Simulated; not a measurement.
```
CELL_PARAMETERS angstrom
3.14528 0.00000 0.00000
-1.57264 2.72389 0.00000
0.00000 0.00000 5.09689
ATOMIC_POSITIONS crystal
Al 0.00000 0.00000 0.99926
Ga 0.66667 0.33333 0.49717
N 0.66667 0.33333 0.11180
N 0.00000 0.00000 0.62816
```

Space group P3m1. The cell comes from a database of computed structures, not from a measurement.

Computed with DFT r2SCAN, scalar-relativistic, plane waves, PAW.

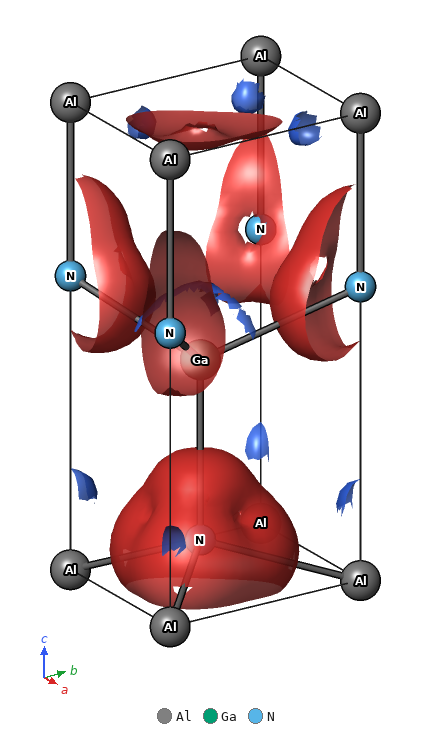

AlGaN₂. Bonding charge density, ρ(crystal) − Σ ρ(neutral atoms): red surfaces at +0.1 and blue ones at −0.1 e/Å³, in the conventional cell seen slightly off an axis (the regions close to the nuclei are left out). Cores are masked to 0.8 Å (Al), 0.8 Å (Ga) and 0.6 Å (N).

Core electrons are frozen (PAW), so the fields are smoothed inside the atomic spheres.

Where does charge go when the atoms form this crystal?

Al–N (1.89 Å): Δρ is +0.21 e/Å³ at the midpoint (close to a masked core, so read it with care). Ga–N (1.93 Å): Δρ is +0.12 e/Å³ at the midpoint (close to a masked core, so read it with care). Over the whole cell, outside the masked cores, the largest gain lies at the edge of the masked core of N, and the largest loss, 0.11 e/Å³, lies 0.9 Å from an aluminium nucleus. In all about 0.35 e an atom is rearranged against the free atoms. Bader charges: Al +2.48, Ga +1.65 and N −2.27 to −1.86 e.

A run of the calculation behind this (4 atoms in its input) took 34 s of wall time on 2 threads of AMD EPYC 7R43 (Zen 3), with a peak memory of 0.55 GiB. The command was `dft run input.yaml --threads 2 --pin off --max-ram 4096MiB --backend cpu --events-out ev --progress --plain --runs-dir out`. The host was shared, and the program was a development build.
